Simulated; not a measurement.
**Single-point calculation of WS$_{2}$**

- system: WS$_{2}$ (R3m, 3 atoms in the cell)
- method: DFT PBE+D3(BJ), scalar-relativistic, plane waves, PAW, no spin polarisation

The structure derives from an entry of the Crystallography Open Database. It belongs to a series of runs on one base structure; here: band edges and mean potential of the bulk.

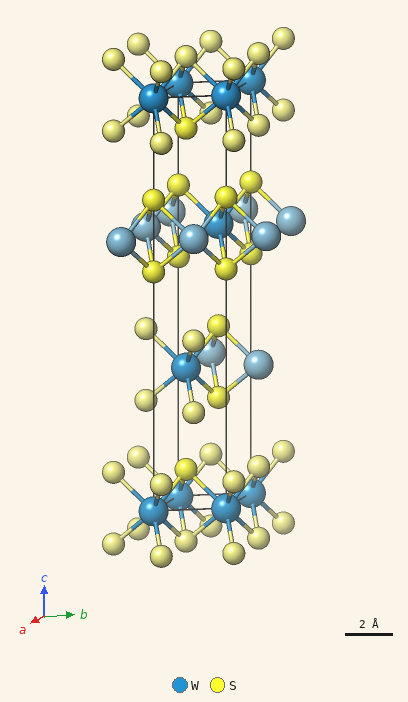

The structure (ball-and-stick view of the cell 3 times as large as that of the calculation, set on its symmetry axes, seen slightly off an axis; neighbours outside the cell are drawn fainter). An atom can appear more than once, as a periodic image.

### Summary

| quantity | value |
| --- | --- |
| outcome | converged |
| space group (tolerance 0.01 Å) | R3m (160) |
| electrons treated | 26 |
| free energy | −12192.6587 eV |
| Fermi energy | 12.640 eV |
| gap on the k-point mesh | 0.91 eV |
| gap on the band path | 0.90 eV |
| pressure | 0.03 GPa |
| largest force (length of the vector) | 0.001 eV/Å |
| hardware | 2 threads of Intel Xeon (Granite Rapids), 32 GiB of memory available, shared host |
| wall time | 8.7 s (CPU time 16 s) |
| peak memory | 0.47 GiB |

### Remarks

Spin–orbit coupling is left out, which matters for W.

### Input
```yaml
crystal:
  lattice:
    - [1.5786015678, 0.9114060401, 6.0393060233]
    - [-1.5786015678, 0.9114060401, 6.0393060233]
    - [0.0, -1.8228120802, 6.0393060233]
  atoms:
    - { symbol: W, position: [-0.0006554633, -0.0006554633, -0.0006554633] }
    - { symbol: S, position: [0.7527776226, 0.7527776226, 0.7527776226] }
    - { symbol: S, position: [0.5791778406, 0.5791778406, 0.5791778406] }
basis:
  ecutwfc: 420
kpoints:
  mp_grid: { grid: [12, 12, 12] }
  band_path: { path: [VBM, CBM], npoints: 2 }
hamiltonian:
  xc: pbe
  dispersion: d3bj
scf:
  occupations: { method: gaussian, width: 0.02 }
output:
  forces: true
  stress: true
  eigenvalues: true
  write_density: true
  write_potential: true
  elf: true
  volumetric_format: npy
```

Run as:
```bash
dft run input.yaml --threads 2 --pin off --max-ram 5120MiB --backend cpu --events-out ev --progress --plain --runs-dir out
```

### What the program printed
```
basis.fft_grid_basis auto: the FFT boxes are laid along the combinations [[1, -1, 0], [0, 1, 0], [0, -1, 1]] of the cell's own vectors, 3.157, 6.308 and 3.157 Å long. The dense box has 24×45×24 points. Along the cell's own vectors, as sized, it would have 45×45×45, 3.52 times as many. Of the 6 symmetry operations that the crystal satisfies within crystal.symmetry.tolerance (time reversal apart; of a slab, those that keep its plane) the dense box along the cell's own vectors carries 6, and the one as laid loses 4 of those. basis.fft_grid_basis: typed keeps the cell's own vectors: state it where this run's energies or levels are differenced outside the engine with another run's, or held beside a run that keeps those vectors. Those combinations have planes normal to reciprocal vector 3, as the cell's own vectors have. Each planar average written beside output.write_density, output.write_potential has a row for each plane of the box: 24. The volumetric files lie along those combinations, not along the cell's own vectors: a cube or XSF file states them, and fields.json those of NumPy files.
Engine: dft, x86_64-unknown-linux-gnu
Pseudopotentials: kind: paw
Pseudopotential: W, paw, valence charge 14, recommended cutoff 420 eV (normal), W.paw
Pseudopotential: S, paw, valence charge 6, recommended cutoff 420 eV (normal), S.paw
Functional definition: PBE
  parameter kappa = 0.804
  parameter beta = 0.06672455060314922
  exchange = pbe_x(kappa = kappa, mu = beta*pi^2/3)
  correlation = pbe_c(beta = beta)
Crystal: 3 atoms, lattice volume = 52.134 Å³
Basis set: ecut = 420 eV, 999 PW (Γ), FFT grids on a1−a2, a2, −a2+a3, exchange–correlation on 48×90×48 points (8 copies of the dense FFT grid, shifted against one another)
Bands: 17, of which v1, the nominal top of the filled ones, is band 13 counted from 1 (12 counted from 0)
Symmetry: 6 space group operations
Space group: R3m (ITA 160), of the structure as read, at distance tolerance 3.7e-5 Å
k-points: 189 of 1728 (time reversal used)
Non-local potential: W, projectors of the file, l = 0: 3, l = 1: 2, l = 2: 2, l = 3: 1
Non-local potential: S, projectors of the file, l = 0: 2, l = 1: 2, l = 2: 2
PAW form: soft (Blöchl's): semilocal exchange-correlation on the pseudo side does not see the compensation charge
PAW one-centre angular grid: W, 590 points (default); XC on 64 Gauss nodes
PAW one-centre angular grid: S, 110 points (default); XC on 64 Gauss nodes
Initial density: superposition of atomic densities (neutral atoms: chi_scale 0, normalization atom), corrected by the library's trained network
Initial wavefunctions: pseudopotential atomic-orbital guess
Functional: x = pbe(κ = 0.804, μ = 0.2195149727645171), c = pbe(β = 0.06672455060314922)
SCF iter   1: F=—  HF=-12192.653455 eV  |F-HF|=—  |Δ(HF+E_count)|=         —  Δρ=5.16e-3  dr2=5.35e-3  ethr=1.77e-3  ⟨swp⟩=6.0  Hψ=19128  notcnv=0
preconditioner: auto → none  [insulator: Δε(μ)=0.917 eV  Ē_g=8.836 eV  σ=0.020 eV  W_gap=1.00  n_scr=16 (ndim 8)  ℏωp=21.8 eV  f_vac=0.009  D(μ)=0.00/eV (n_scr^D=0)  ε∞_Penn≈7.1]
SCF iter   2: F=—  HF=-12192.656714 eV  |F-HF|=—  |Δ(HF+E_count)|=   3.26e-3  Δρ=2.66e-3  dr2=1.72e-3  ethr=2.06e-5  ⟨swp⟩=2.2  Hψ=6565  notcnv=0
SCF iter   3: F=—  HF=-12192.658737 eV  |F-HF|=—  |Δ(HF+E_count)|=   2.02e-3  Δρ=7.17e-4  dr2=6.22e-4  ethr=6.62e-6  ⟨swp⟩=2.0  Hψ=5292  notcnv=0
SCF iter   4: F=—  HF=-12192.658680 eV  |F-HF|=—  |Δ(HF+E_count)|=   5.68e-5  Δρ=1.41e-4  dr2=1.53e-5  ethr=2.39e-6  ⟨swp⟩=2.0  Hψ=4530  notcnv=0
SCF iter   5: F=—  HF=-12192.658682 eV  |F-HF|=—  |Δ(HF+E_count)|=   2.59e-6  Δρ=2.33e-5  dr2=6.77e-7  ethr=5.88e-8  ⟨swp⟩=2.0  Hψ=4647  notcnv=0
SCF iter   6: F=-12192.658682 eV  HF=-12192.658682 eV  |F-HF|=7.37e-9  |Δ(HF+E_count)|=   3.85e-8  Δρ=5.85e-6  dr2=2.79e-8  ethr=3.85e-10  ⟨swp⟩=11.0  Hψ=25519  notcnv=0
SCF 1 converged in 6 iterations: F = -12192.658682 eV  dr2 = 2.79e-8
  greatest PAW one-centre occupation: 1.000 electrons in one spin orbital (limit 2), on the W atom at site 0 (counted from 0), in its partial waves of l = 0
NSCF: frozen V_eff on 32 k-points
NSCF: frozen V_eff on 32 k-points
NSCF: frozen V_eff on 32 k-points
NSCF: frozen V_eff on 32 k-points
NSCF: frozen V_eff on 2 k-points
NSCF: frozen V_eff on 17 k-points
NSCF: frozen V_eff on 10 k-points
NSCF: frozen V_eff on 9 k-points
NSCF: frozen V_eff on 17 k-points
NSCF: frozen V_eff on 5 k-points
NSCF: frozen V_eff on 7 k-points
NSCF: frozen V_eff on 7 k-points
NSCF: frozen V_eff on 6 k-points
NSCF: frozen V_eff on 8 k-points
NSCF: frozen V_eff on 6 k-points
NSCF: frozen V_eff on 3 k-points
SCF converged after 6 iterations
Free energy (F): -12192.658682 eV
Harris-Foulkes:  -12192.658682 eV  (|F-HF|=7.37e-9)
Internal energy: -12192.658682 eV  (E = F + TS)
E sigma→0 (E₀):  -12192.658682 eV
Fermi energy:    12.639510 eV
--- Per-component energies (eV) ---
  E_band       = -177.213109
  E_kinetic    = 667.339194
  E_local      = -1662.093279  (includes V_loc(G=0)·N_el)
  E_nonlocal   = 57.434054
  E_hartree    = 655.470808
  E_xc         = -462.631298
  E_vxc        = -415.691994  (∫ρ·V_xc dr)
  E_paw        = -9763.171137  (= ΣΔE_a)
  E_vpaw       = -135.137356  (= ΣTr[D̂ρ^β])
  E_aug_tail   = -0.000062  (compensation charges beyond the density's cutoff)
  E_ewald      = -1683.696277
  E_disp       = -1.310686  (pairwise vdW)
  E_smearing   = -0.000000  (= −TS)
  E_closure    = 0.000000  (closes the sum)
  Σ components = -12192.658682   (vs F -12192.658682, Δ=0.00e0)
--- Forces (eV/Å), atoms counted from 1 ---
  atom   1  W     -0.00000000    -0.00000000     0.00093962
  atom   2  S     -0.00000000     0.00000000    -0.00007668
  atom   3  S     -0.00000000    -0.00000000    -0.00085937
  max |Σ_I F_I| component: 3.58e-6 eV/Å
--- Stress (GPa, compression-positive) ---
        0.026651       0.000000      -0.000000
        0.000000       0.026651       0.000000
       -0.000000       0.000000       0.025268
  P = ⅓ Tr σ = 0.0262 GPa (0.262 kbar)
--- Band table (eV; the first three rows and the last of 189) ---
  k-point 0: bands = ["-62.4629", "-26.7645", "-26.5826", "-26.5826", "-3.5872", "-1.5259", "4.3493", "8.6199", "8.6199", "9.8321", "9.8321", "10.7560", "10.8324", "14.2998", "14.2998", "14.6116", "14.6116"]
  k-point 1: bands = ["-62.4616", "-26.7600", "-26.6075", "-26.5883", "-3.4675", "-1.4933", "4.4984", "8.3163", "8.7378", "9.4069", "9.6426", "10.7336", "10.9788", "14.2050", "14.3208", "14.4616", "14.5651"]
  k-point 2: bands = ["-62.4582", "-26.7476", "-26.6751", "-26.6041", "-3.1252", "-1.3998", "4.9047", "7.6087", "8.6213", "9.0623", "9.2045", "10.6057", "10.8739", "13.6277", "14.2980", "14.5219", "14.9890"]
  k-point 188: bands = ["-62.4629", "-26.7646", "-26.5826", "-26.5826", "-3.2889", "-2.0814", "5.5916", "8.1272", "8.5961", "8.5961", "9.8813", "9.8813", "12.1826", "14.3828", "14.3828", "14.4674", "14.4674"]
```

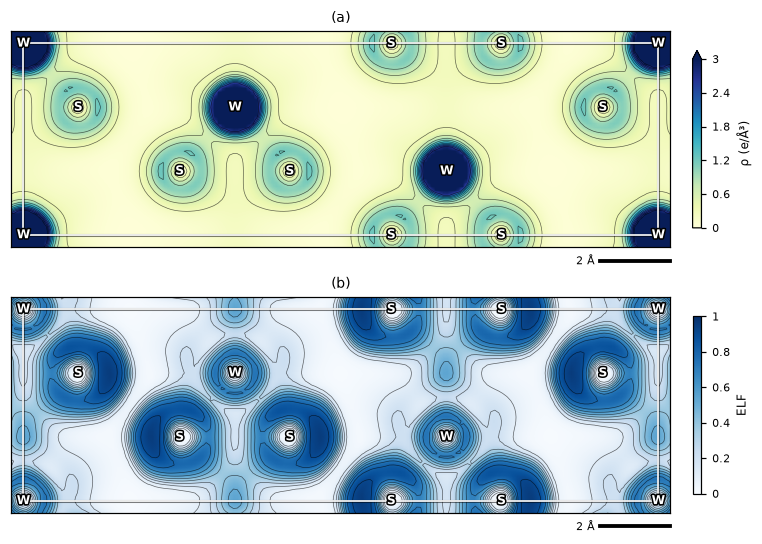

(a) valence electron density; (b) ELF on the (110) plane of the conventional cell. W–S (2.41 Å): ρ is about 0.63 e/Å³ halfway; the ELF is about 0.50 at the midpoint. Away from the nuclei the density in this plane falls to 0.02 e/Å³ at its lowest. The ELF has a maximum of about 0.55 in the space between the atoms. The strong features right at W lie inside the PAW spheres (semicore, d or f shells) and say nothing about bonding. The plotted fields are those of the smooth pseudo-waves, so they aren't physical inside the PAW spheres.

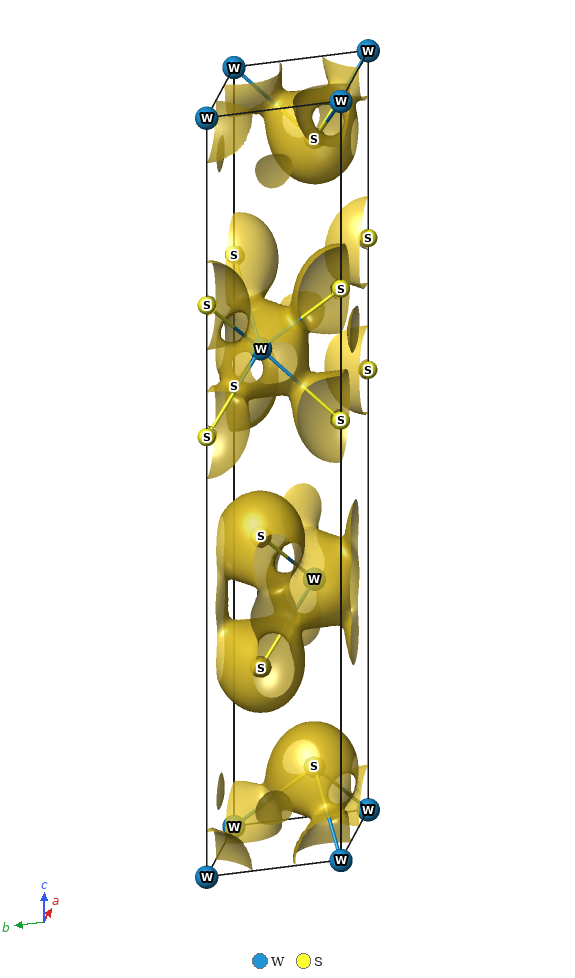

Isosurface of the valence pseudo-density at 0.5 e/Å³ (yellow), seen at an oblique angle. Sticks mark near contacts. The outline is the cell set on symmetry axes. At this value the density is joined into sheets; it holds about 70 % of the electrons treated as valence (semicore included). On the grid the lowest density along these lines, outside the cores, is 0.63 e/Å³ (W–S, 2.41 Å).

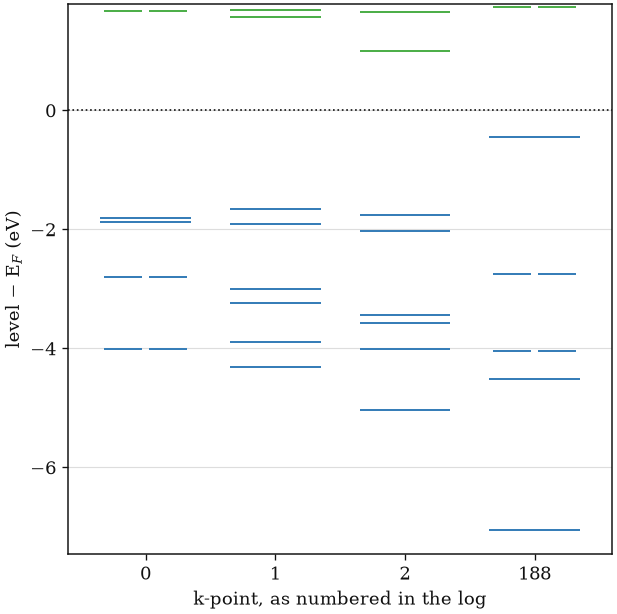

Kohn–Sham levels near the Fermi level (dotted) at the few k-points that the log prints; levels within 0.02 eV of each other stand side by side. Among these points the highest filled and lowest empty levels are 1.45 eV apart; the gap on the full mesh, 0.91 eV, has an edge at a point that isn't printed.
